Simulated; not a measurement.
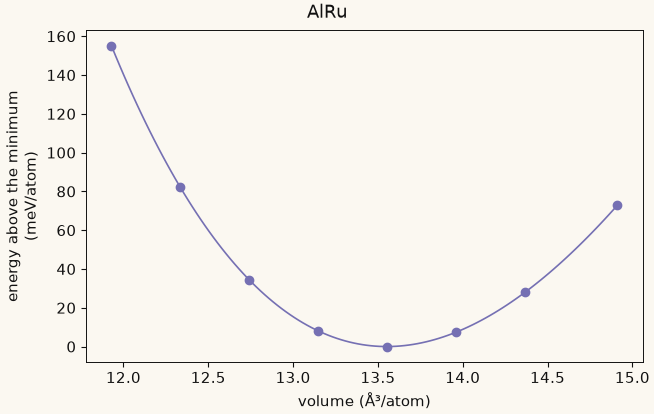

The plot gives the computed energy above the minimum against volume for AlRu, space group Pm-3m (No. 221).

The given structure:
```
CELL_PARAMETERS angstrom
3.00408 0.00000 0.00000
0.00000 3.00408 0.00000
0.00000 0.00000 3.00408
ATOMIC_POSITIONS crystal
Al 0.00000 0.00000 0.00000
Ru 0.50000 0.50000 0.50000
```

Method: third-order Birch-Murnaghan fit to density functional energies at scaled volumes of the given relaxed cell, shape and atoms relaxed at each volume (as far as symmetry leaves them free); energies count from the fitted minimum; plane waves with PAW datasets, Γ-centred k mesh. Level: PBE, no spin polarisation.

- wave cutoff: 420 eV
- k mesh: 14×14×14
- occupations: Gaussian
- smearing width: 0.1 eV

From this curve and the settings, what does the calculation give for the pressure at the same points?

The pressure falls from 34.38 GPa at volume 11.929 Å³/atom to −15.69 GPa at 14.911 Å³/atom, and changes sign near 13.55 Å³/atom.

| volume (Å³/atom) | pressure (GPa) |
| --- | --- |
| 11.929 | 34.38 |
| 12.335 | 23.57 |
| 12.742 | 14.40 |
| 13.149 | 6.61 |
| 13.555 | −0.01 |
| 13.962 | −5.64 |
| 14.369 | −10.42 |
| 14.911 | −15.69 |

Wall time of the runs with 2 atoms in the input, where recorded: PBE single point (7 runs), 1.2 to 1.8 s each; PBE cell relaxation, 7 s. They ran on one thread of Intel Xeon 6975P-C (Granite Rapids). The times give a sense of scale, and aren't a controlled comparison. The hosts were shared, and the program was a development build.
